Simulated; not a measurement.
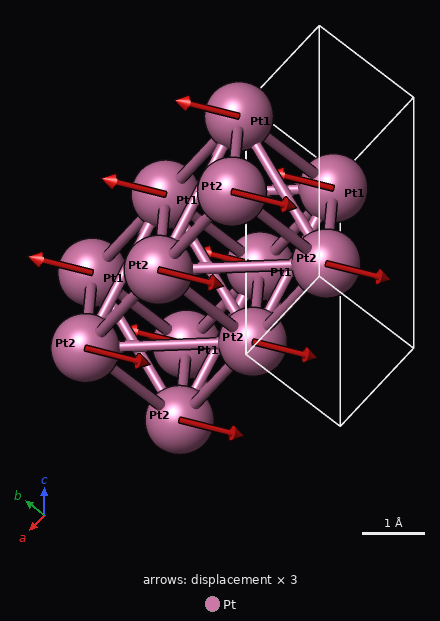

A relaxation of solid Pt (set up in P6_3/mmc). The starting structure is drawn; red arrows show the displacements (the part carried along by the change of the cell is left out), magnified 3 times.

A ball-and-stick model of the cell of the calculation, repeated 3 × 2 × 1 with one cell outlined, seen from a free direction.

Method: DFT r2SCAN, scalar-relativistic, plane waves, PAW. (plane-wave cutoff 500 eV; k-point mesh 12 × 12 × 8; occupations gaussian; smearing width 0.15 eV; no spin polarisation)

What happened in the run?

Answer. The largest moves relative to the cell, 0.40 Å, are those of Pt1 and Pt2. Pt1 goes along [1 2 0]. Cell: a 2.733 → 2.710 Å (−0.8 %), b 2.733 → 2.742 Å (+0.3 %), c 4.765 → 4.792 Å (+0.6 %), γ 120.0° → 119.6°. Volume +0.4 %. Among the contacts that change: Pt1–Pt2 2.858 → 3.378 Å, Pt1–Pt2 (another image) 2.858 → 2.752 Å, Pt1–Pt1 2.733 → 2.710 Å, Pt1–Pt1 (another image) 2.733 → 2.742 Å. Within 0.06 Å the space group is P6_3/mmc at the start and I4/mmm at the end; at a tighter tolerance it can be lower.
